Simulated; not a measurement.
A structure file:

```
Zr Ti
1.0
     3.10899    0.00000    0.00000
    -1.55450    2.69247    0.00000
     0.00000    0.00000    4.92047
Zr Ti
1 1
Direct
  0.00000 0.00000 0.00000
  0.33333 0.66667 0.50000
```

### Describe what this structure looks like.

The structure is one of ZrTi. The symmetry is that of P-6m2 (No. 187), on a primitive hexagonal lattice. Content of the cell: 1 Zr, 1 Ti (Z = 1). The coordination shell of Zr holds six Zr and six Ti in an anticuboctahedral arrangement (3.11 Å to Zr, 3.05 Å to Ti). The neighbours of Ti are six Zr and six Ti in an anticuboctahedral arrangement (3.05 Å to Zr, 3.11 Å to Ti). The bonds build a three-dimensional framework.

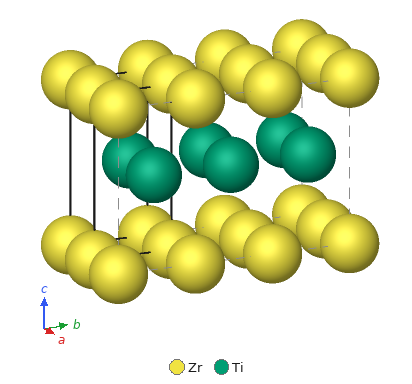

Crystal structure, spheres-only style, seen slightly off an axis. The solid box is one conventional unit cell, and 2×3×1 cells are shown.

The structure was taken from a structure listed in the Materials Project. Earlier steps of the study may have refined or changed the cell and positions. A calculation with the program used it as input.

At this level of theory the cell isn't at rest (stretched, at -7 GPa), so its distances can differ from those at equilibrium, the more so the softer the solid.

The run behind this (2 atoms in its input) took 16 s (wall time) on one thread of Arm Neoverse V1, with a peak memory of 0.38 GiB. The command was `dft run input.yaml --threads 1 --pin off --max-ram 3072MiB --backend cpu --events-out ev --progress --plain --runs-dir out`. The host was shared, so the time is rough. The program was a development build.
